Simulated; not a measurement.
```xyz
9
Lattice="5.2975 0.0000 0.0000 -2.6487 4.5877 0.0000 0.0000 0.0000 4.9346" Properties=species:S:1:pos:R:3 pbc="T T T"
Ta    1.7661    3.0590    3.7173
Ta   -0.8826    1.5287    3.7173
Ta    1.7652    0.0000    3.7173
Ta    0.8826    1.5287    1.2173
Ta   -1.7661    3.0590    1.2173
Ta    3.5323    0.0000    1.2173
N     2.6488    1.5292    2.4673
N     0.0000    3.0585    2.4673
N     0.0000    0.0000    0.0000
```

Space group P-31m; a cell that goes back to a database of computed crystals (as listed there, or changed since), not necessarily the ambient phase; computed without spin polarisation.

Method: DFT r2SCAN, scalar-relativistic, plane waves, PAW.

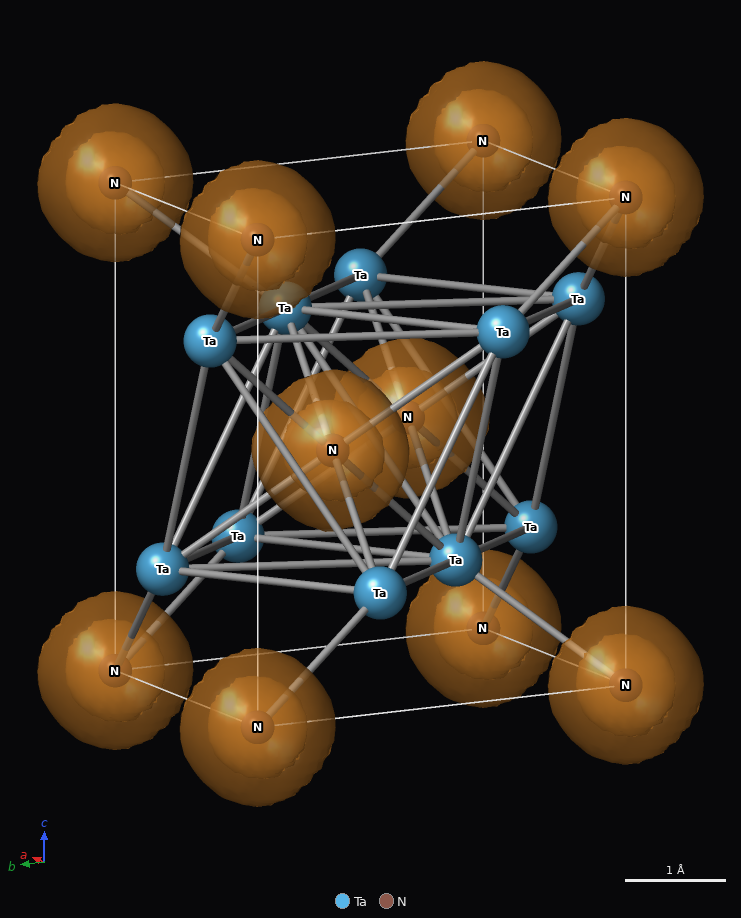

Ta$_{2}$N. Isosurface of the ELF at 0.75 (orange), seen at an oblique angle. Core shells and regions of very low density are left out. Sticks mark near contacts.

Core electrons are frozen (PAW), and the valence fields are smoothed inside the atomic spheres.

Question: Identify the bonds, lone pairs and shells in this picture.

Answer: The ELF exceeds this value in three regions wrapped around N (the valence shell of each), counted in one cell of 9 atoms. Regions shared between cells count once. Profiles from the grid: Ta–N (2.14 Å): the ELF peaks at about 0.80 in the valence shell of N, 0.6 Å from its nucleus, and drops to about 0.15 between the two atoms; no shared electron pair shows on this line. Ta–Ta (3.01 Å): the ELF is about 0.20 at the midpoint (no shared electron pair shows on this line).

Question: Does the calculation make it a metal, or give it a gap?

Answer: It has no gap at the Fermi level in this calculation; for some compounds with open d or f shells that is a failure of the functional, or of the magnetic order tried, and not a property.

The run behind this (9 atoms in its input) took 5.9 min of wall time on 2 threads of Arm Neoverse V1, with a peak memory of 1.2 GiB. Launch command: `dft run input.yaml --threads 2 --pin off --max-ram 5120MiB --backend cpu --events-out ev --progress --plain --runs-dir out`. The host was shared with other jobs. The program was a development build.
